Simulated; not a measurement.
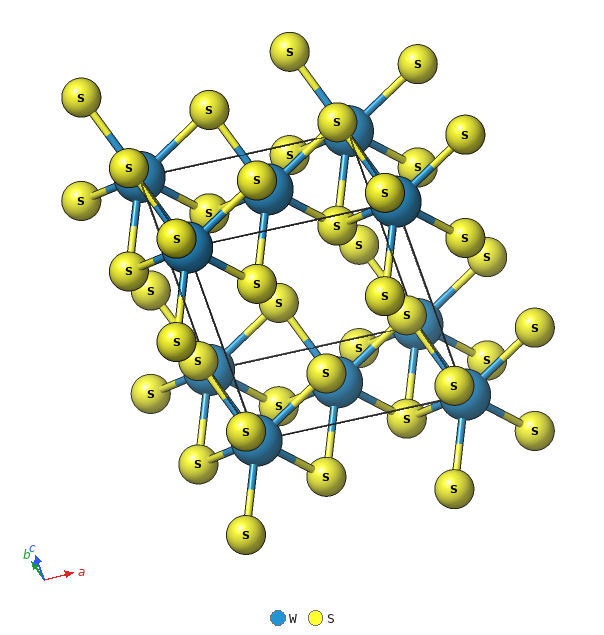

Ball-and-stick drawing of the structure, looking from a general direction. The frame is the conventional unit cell; atoms at its boundary are shown with their periodic copies. Some atoms of the next cells are drawn as well. Cell: a = 5.494 Å, b = 3.258 Å, c = 6.501 Å, α = 90.00°, β = 106.36°, γ = 90.00°.

Formula: WS₂. Space group Cm (No. 8), lattice base-centred monoclinic. In the cell are 2 W, 4 S, which makes 2 formula units. W bonds to six S in a trigonal prismatic arrangement at about 2.4 Å. The neighbours of S are three W in a trigonal pyramidal arrangement at about 2.4 Å. Not all metal-metal contacts are counted. The bonds build WS2 layers parallel to (001).

The structure was taken from a structure as deposited in the Crystallography Open Database. The cell was then strained or its atoms displaced on purpose. It was the input of a calculation with the program.

Time and hardware: the HSE06 single point behind this (3 atoms in its input) took 98 s on 4 threads of Arm Neoverse V1, with a peak memory of 2.3 GiB. The host was shared, so the time is rough. The program was a development build.
